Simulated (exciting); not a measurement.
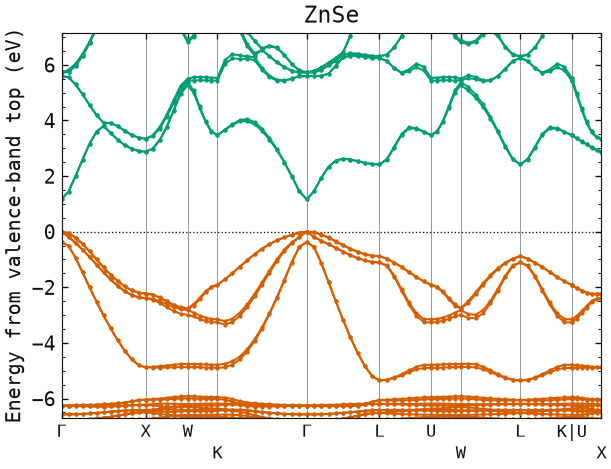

Band structure. Energies are counted from the top of the valence band.

Structure: zincblende ZnSe, space group F-43m (No. 216), 2 atoms in the primitive cell; cubic a = 5.668 Å.

Level of theory: PBE, all-electron LAPW+lo, shipped species files, valence relativity iora*, spin-orbit coupling, no magnetisation, 6×6×6 k mesh; code exciting sodium.

Is there a gap? Give its size, its kind and where the band edges lie.

Answer. The material is gapped. The gap along this path is 1.16 eV and direct: both edges lie at Γ.

How far under the valence-band top at Γ does the next level lie, and what are the degeneracies?

Answer. The valence-band top at Γ is fourfold; a twofold level follows 0.38 eV lower.

What are the direct gaps at L, X and K?

Answer. The direct gaps are 3.30 eV at L, 5.10 eV at X and 5.38 eV at K.

How much do the top valence band and the lowest conduction band disperse along the path?

Answer. The top valence band spans 2.8 eV and the lowest conduction band 4.1 eV.

LDA, GGA and most meta-GGA functionals understate gaps.

The PBE band structure with spin-orbit coupling behind this (2 atoms in its input) needed 4.3 min (wall time) on one thread of Arm Neoverse V1. Command: `OMP_NUM_THREADS=1 exciting_smp`. The host was shared, so the time is rough.
